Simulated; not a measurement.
A series of calculations on MnI2

Part 1: Relaxation

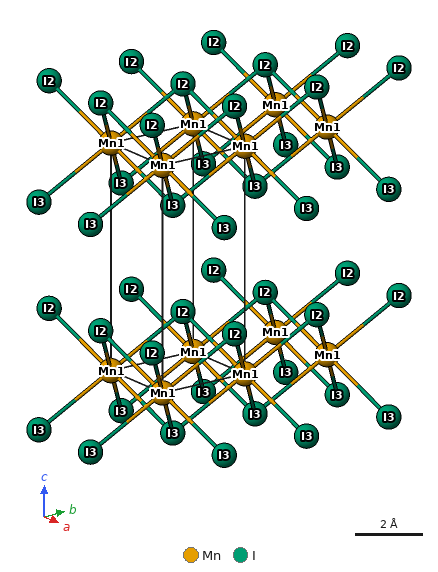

Starting structure of crystalline MnI₂ (set up in P-3m1). The picture is a ball-and-stick view of the cell of the calculation, repeated 1 × 2 × 1 with one cell outlined, seen slightly off an axis.

Case: equal strain along all axes, cell held, atoms relaxed: -2.0 %.

Computed with DFT r2SCAN, scalar-relativistic, plane waves, PAW.

Input file:
```yaml
crystal:
  lattice:
    - [4.0753996651, 0.0, 0.0]
    - [-2.0376998326, 3.5293996406, 0.0]
    - [0.0, 0.0, 6.9859266685]
  atoms:
    - { symbol: Mn, position: [0.0, 0.0, 0.0], spin: 5.03 }
    - { symbol: I, position: [0.3333333333, 0.6666666667, 0.2363423399] }
    - { symbol: I, position: [0.6666666667, 0.3333333333, 0.7636576601] }
basis:
  ecutwfc: 500
kpoints:
  mp_grid: { grid: [6, 6, 4] }
hamiltonian:
  xc: r2scan
scf:
  occupations: { method: gaussian, width: 0.02 }
output:
  forces: true
  stress: true
  eigenvalues: true
  populations: true
magnetization:
  spin_polarized: true
relax:
  adjacent_minimum: "off"
  f_tol: 0.008
  max_steps: 40
```

Command:
```bash
dft run input.yaml --threads 1 --pin off --max-ram 2560MiB --backend cpu --events-out ev --progress --plain --runs-dir out
```

Question: Where does the relaxation end?

Answer: The largest moves, 0.030 Å, are those of I2 and I3. I2 goes along +c. Mn stays in place. The cell stays as it was. Some distances before and after: Mn1–I2 2.874 → 2.892 Å. The space group stays P-3m1 (No. 164). Over 1 accepted move (2 points after the start) the energy falls by 1.7 meV per atom. Largest force component: 0.18 eV/Å at the start, 0.0066 eV/Å at the end. The line search rejected the trial step at point 1 of the run, counted from 0. Cost: 87 s on 1 thread of Arm Neoverse V2, on a shared host, peak memory 0.74 GiB.

History of the run:

```csv
step,"E − E(0), meV/atom","largest force component, eV/Å",note
0,0.00,0.1777,
1,0.29,0.1882,rejected
2,-1.68,0.0066,
```

Limits of the set-up: without a dispersion correction the spacing of layers or molecules that only dispersion holds together is unreliable.

Part 2: Relaxation

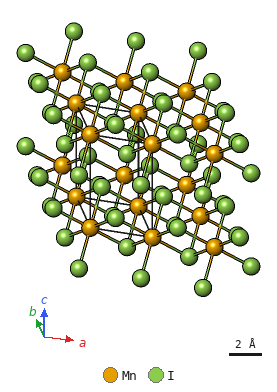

A crystal of MnI2 (set up in P-3m1), before the relaxation. Style: ball-and-stick. Shown: the cell of the calculation, repeated 2 × 2 × 1 with one cell outlined, from a free direction.

The calculation used DFT r2SCAN, scalar-relativistic, plane waves, PAW.

The input:
```yaml
crystal:
  lattice:
    - [4.1600018707, 0.0, 0.0]
    - [-2.0800009354, 3.6026672998, 0.0]
    - [0.0, 0.0, 6.82]
  atoms:
    - { symbol: Mn, position: [0.0, 0.0, 0.0], spin: 5.06 }
    - { symbol: I, position: [0.3333333333, 0.6666666667, 0.25] }
    - { symbol: I, position: [0.6666666667, 0.3333333333, 0.75] }
basis:
  ecutwfc: 500
kpoints:
  mp_grid: { grid: [6, 6, 4] }
hamiltonian:
  xc: r2scan
scf:
  occupations: { method: gaussian, width: 0.02 }
output:
  forces: true
  stress: true
  eigenvalues: true
  populations: true
  write_density: true
  write_potential: true
  elf: true
  volumetric_format: npy
magnetization:
  spin_polarized: true
relax:
  adjacent_minimum: "off"
  f_tol: 0.005
  max_steps: 80
  cell: { stress_tol: 0.05 }
```

Launched with:
```bash
dft run input.yaml --threads 1 --pin off --max-ram 2560MiB --backend cpu --events-out ev --progress --plain --runs-dir out
```

What does the optimiser find from here?

Answer. The largest moves relative to the cell, 0.13 Å, are those of I2 and I3. I2 goes along −c. Mn stays in place. The volume changes by +4.5 %, with a = b 4.160 → 4.159 Å (0.0 %), c 6.820 → 7.128 Å (+4.5 %). Some distances before and after: Mn1–I2 2.945 → 2.917 Å. The space group stays P-3m1 (No. 164). The energy falls by 31.8 meV per cell of the calculation in 4 accepted moves (6 points after the start). The largest force component goes from 0.36 to 0.00055 eV/Å. The pressure goes from −0.56 to 0.00 GPa. The line search rejected the trial step at point 1 of the run, counted from 0. At 1 point the geometry stayed and the basis and grid were re-selected for the new cell (energy shift of 1.5 meV per cell of the calculation at most each time). The run took 3.5 min on 1 thread of Arm Neoverse V2, on a shared host, peak memory 0.73 GiB.

After the run, drawn alike:

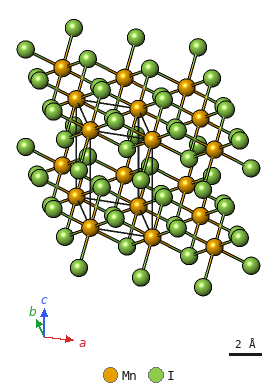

Limits of the set-up: without a dispersion correction the spacing of layers or molecules that only dispersion holds together is unreliable.

Part 3: A change

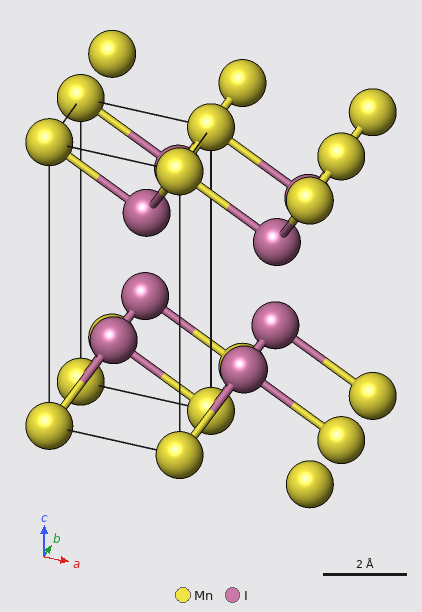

This is crystalline MnI₂ (set up in P-3m1). A ball-and-stick model of the cell of the calculation, repeated 2 × 2 × 1 with one cell outlined, seen slightly off an axis.

The calculation used DFT r2SCAN, scalar-relativistic, plane waves, PAW. Set-up: plane-wave cutoff 500 eV; k-point mesh 6 × 6 × 4; occupations gaussian; smearing width 0.02 eV; collinear spin.

Now this is done to it. Equal strain along all axes, −3.0 %, is applied. The cell is then held and the atoms relaxed.

Input
```yaml
crystal:
  lattice:
    - [4.0338139542, 0.0, 0.0]
    - [-2.0169069771, 3.4933853585, 0.0]
    - [0.0, 0.0, 6.9146417025]
  atoms:
    - { symbol: Mn, position: [0.0, 0.0, 0.0], spin: 5.03 }
    - { symbol: I, position: [0.3333333333, 0.6666666667, 0.2405785563] }
    - { symbol: I, position: [0.6666666667, 0.3333333333, 0.7594214437] }
basis:
  ecutwfc: 500
kpoints:
  mp_grid: { grid: [6, 6, 4] }
hamiltonian:
  xc: r2scan
scf:
  occupations: { method: gaussian, width: 0.02 }
output:
  forces: true
  stress: true
  eigenvalues: true
  populations: true
  write_density: true
  write_potential: true
  elf: true
  volumetric_format: npy
magnetization:
  spin_polarized: true
relax:
  adjacent_minimum: "off"
  f_tol: 0.008
  max_steps: 40
```

Run as
```bash
dft run input.yaml --threads 1 --pin off --max-ram 2560MiB --backend cpu --events-out ev --progress --plain --runs-dir out
```

What does the calculation give for the changed structure?

Answer. Cell: a = b 4.159 → 4.034 Å (−3.0 %), c 7.128 → 6.915 Å (−3.0 %). Volume −8.7 %. The largest moves relative to the cell, 0.085 Å, are those of I2 and I3. I2 goes along +c. Mn stays in place. Among the bonded contacts that change: I–Mn 2.917 → 2.878 Å. The space group stays P-3m1 (No. 164). It costs 16.7 meV per atom. Pressure: 0.0 GPa before, 1.9 GPa after. The principal stresses (compression positive) are 0.9 GPa along c and 2.4 GPa across it. The absolute magnetisation per cell goes from 5.01 to 5.00 μB (net moment 5.00 and 5.00 μB).

Drawn alike, the variant:

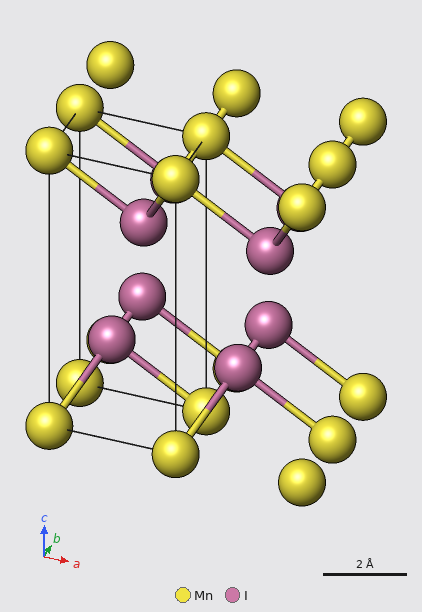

Limits of the set-up: without a dispersion correction the spacing of layers or molecules that only dispersion holds together is unreliable.
